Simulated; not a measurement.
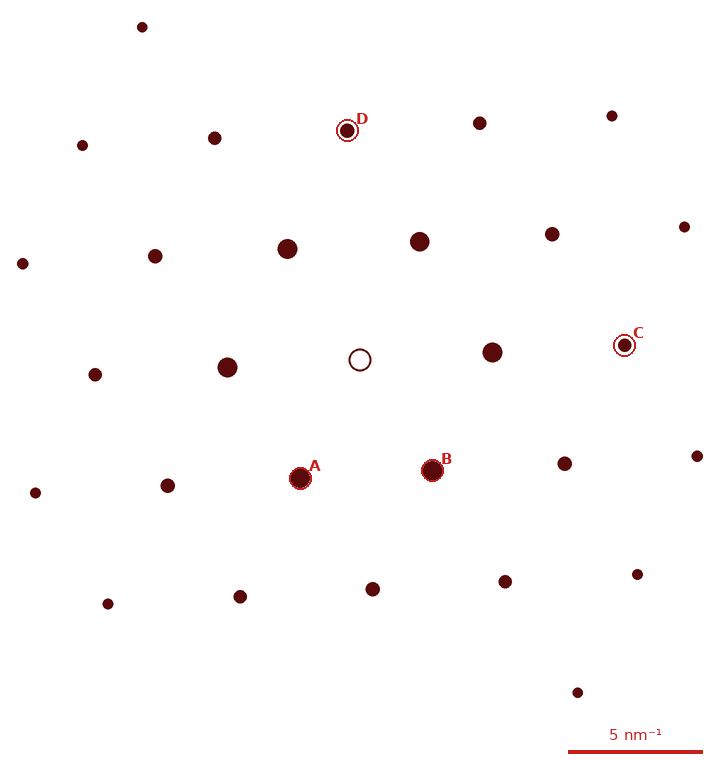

The pattern is a kinematic simulation for 200 kV electrons (no multiple scattering; isotropic B = 0.3 Å²). The zone axis points towards the electron source and the pattern is seen from the source side.

The sample is GaAs, space group F-43m (No. 216), a = 5.69 Å. Structure: a calculation's input that goes back to an entry of the Crystallography Open Database (an earlier step may have relaxed or displaced it).

| atom | site | symmetry | x | y | z |
| --- | --- | --- | --- | --- | --- |
| Ga | 4a | -43m | 0.0000 | 0.0000 | 0.0000 |
| As | 4c | -43m | 0.2500 | 0.7500 | 0.7500 |

Spot A is indexed -2 2 0 and spot B -2 0 2.

> Index the other marked spots.

C = −2A + 2B = 0 -4 4 (d = 1.006 Å). D = −A − B = 4 -2 -2 (d = 1.161 Å).

> Which zone axis is this?

The cross product of A and B is parallel to [111]; every spot obeys hu + kv + lw = 0.

> What are the spacings of A and B and the angle between them?

d(A) = 2.012 Å, d(B) = 2.012 Å, and the angle is 60.0°.

Timing: the PBEsol single point behind this (2 atoms in its input) took 5.9 s of wall time on 4 threads of Intel Xeon at 2.5 GHz (Skylake/Cascade Lake), with a peak memory of 0.39 GiB. The host was shared, and the program was a development build.
